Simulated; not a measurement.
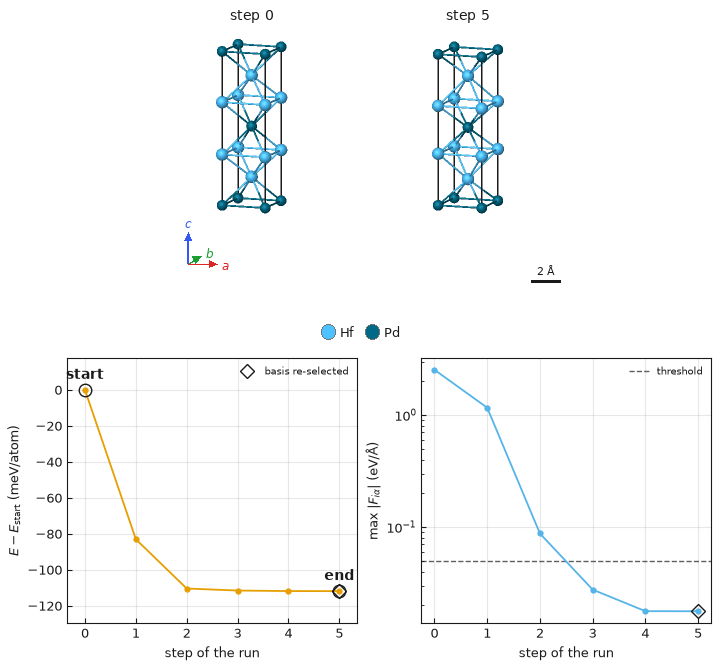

First and last geometry of a relaxation of solid Hf2Pd (set up in I4/mmm) (coarse preliminary run), with the history of the run. Style: ball-and-stick. Shown: the conventional cell (2 times the calculation's cell), slightly off an axis. Lengths and directions refer to the drawn axes.

All numbers below come from DFT PBE, scalar-relativistic, plane waves, PAW. (plane-wave cutoff 420 eV; k-point mesh 8 × 8 × 8; occupations gaussian; smearing width 0.1 eV; no spin polarisation; cell and atoms relaxed; force threshold 0.05 eV/Å; at most 80 steps)

### Read the history and describe the run.

It converged. Over 4 accepted moves (5 points after the start) the energy falls by 112 meV per atom. The largest force component goes from 2.5 to 0.018 eV/Å. Pressure: 2.98 GPa at the start and 0.09 GPa at the end. The SCF was repeated once at an unchanged geometry on a basis and grid sized afresh for the cell, which shifted the energy by less than 0.05 meV per atom at most. The largest moves relative to the cell, 0.13 Å, are those of Hf atoms. Pd stays in place. Cell: a = b 3.251 → 3.291 Å (+1.2 %), c 11.061 → 10.857 Å (−1.8 %). Volume +0.6 %. Among the contacts that change: Hf–Hf 3.761 → 3.440 Å, Hf–Hf 2.901 → 3.061 Å, Hf–Pd 2.970 → 2.894 Å, Pd–Pd 3.251 → 3.291 Å. The space group stays I4/mmm (No. 139). The run took about 60 core-seconds on a shared host.

```
step  E − E(0), meV/atom  largest force component, eV/Å  pressure, GPa  volume, Å³/atom                      note
   0                0.00                         2.5313           2.98           19.484                          
   1              -82.98                         1.1627          -0.58           19.807                          
   2             -110.37                         0.0877          -0.93           19.778                          
   3             -111.48                         0.0277          -0.10           19.644                          
   4             -111.78                         0.0178           0.10           19.604                          
   5             -111.82                         0.0178           0.09           19.604  same geometry, new basis
```
